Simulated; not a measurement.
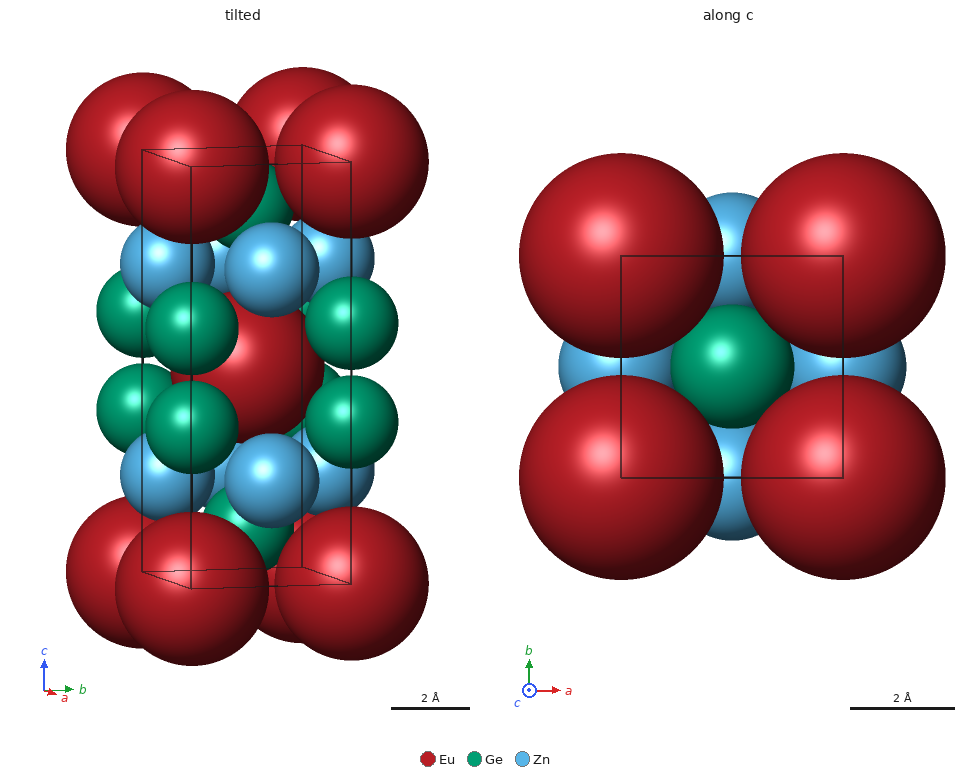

Space-filling drawing of the structure, looking slightly off an axis and along the c axis. Lines trace the edges of the conventional unit cell.

The cell is given by a = 4.290 Å, b = 4.290 Å, c = 10.901 Å, α = 90.00°, β = 90.00°, γ = 90.00°.

The composition is EuZn$_{2}$Ge$_{2}$.

### Identify the Bravais lattice.

Body-centred tetragonal.

### Give the space group.

I4/mmm (No. 139), with Eu on 2a, Ge on 4e and Zn on 4d.

### Name the structure type.

ThCr₂Si₂ type.

The cell started as a structure based on an entry of the Materials Project, with elements exchanged, so it need not be a known form of the compound. The final geometry of a relaxation with DFT PBE, scalar-relativistic, plane waves, PAW is shown.

The PBE cell relaxation behind this (5 atoms in its input) took 1.7 min on 8 threads of Intel Xeon Platinum 8259CL (Skylake/Cascade Lake), with a peak memory of 1.2 GiB. The host was shared, and the program was a development build.
